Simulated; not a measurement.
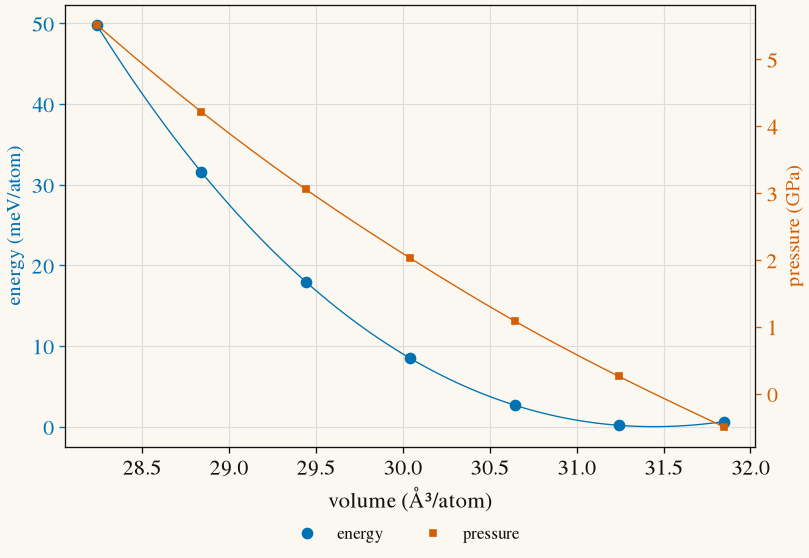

Method: plane-wave DFT, no spin polarisation; energies at scaled volumes of the given cell, shape and fractions fixed, counted from the fit's minimum, third-order Birch-Murnaghan fit. Level: PBE.

- k mesh: 7×7×4
- occupations: Fermi–Dirac
- smearing width: 0.05 eV
- potentials: built-in PAW
- wave cutoff: 420 eV
- density cutoff: 1680 eV

Cell as given: a = 4.709 Å, b = 4.709 Å, c = 7.822 Å, α = 90.00°, β = 90.00°, γ = 120.00°; 5 atoms.

Caption: Energy and pressure against volume for SrCd₂Sb₂, space group P-3m1 (No. 164).

A third-order Birch–Murnaghan fit gives V0 = 31.44 Å³/atom, B0 = 39.9 GPa and B′ = 4.7. The energy is 49.84 meV/atom at volume 28.24 Å³/atom and 0.62 meV/atom at 31.84 Å³/atom; the lowest computed point is at volume 31.24 Å³/atom (0.16 meV/atom), in a single well. The pressure falls from 5.52 GPa at volume 28.24 Å³/atom to −0.49 GPa at 31.84 Å³/atom, and changes sign near 31.45 Å³/atom.

Keep in mind: the atomic fractions, and in a volume scan the shape, are frozen while scaling, which makes layered, chain and framework solids too stiff.

The PBE equation of state behind this (5 atoms in its input) took 37 s of wall time on 2 threads of Arm Neoverse V2. The host was shared, so the time is rough. The program was a development build.
